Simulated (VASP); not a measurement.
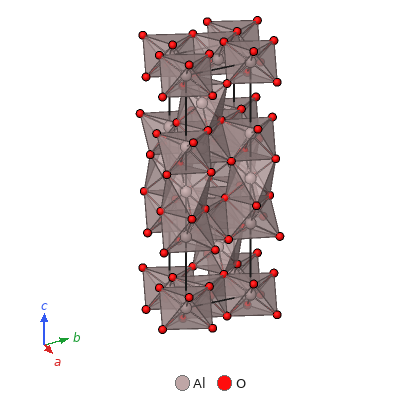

Al2O3, space group R-3 (No. 148), a = 4.848 Å, b = 4.848 Å, c = 13.554 Å, α = 90.00°, β = 90.00°, γ = 120.00°. Origin: the end point of a relaxation with VASP 6.6.1, VASP Kohn-Sham DFT of a periodic cell, PBE, VASP PAW PBE potentials, minimal. Forms under 0.4 % of the area are left out.

### Estimate the growth shape by the BFDH rule (face distance proportional to 1/d, absences counted).

The forms computed, by share of the surface:

```tsv
form	faces	d (Å)	share of area (%)
{101}	6	4.011	53.4
{003}	2	4.518	24.5
{012}	6	3.569	22.1
```

Widths along a, b and c stand as 1.00 : 1.00 : 0.73.

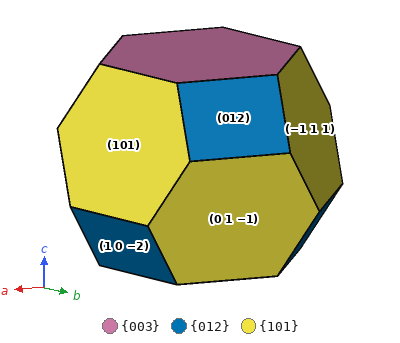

The computed shape, faces indexed. The rule is geometric and ignores bonding and growth conditions.

The PBE cell relaxation behind this (10 atoms in its input) took 6.8 min of wall time on one MPI rank of Intel Xeon 6975P-C (Granite Rapids). Command: `mpirun -np 1 vasp_std > vasp.out`. The host was shared with other jobs.
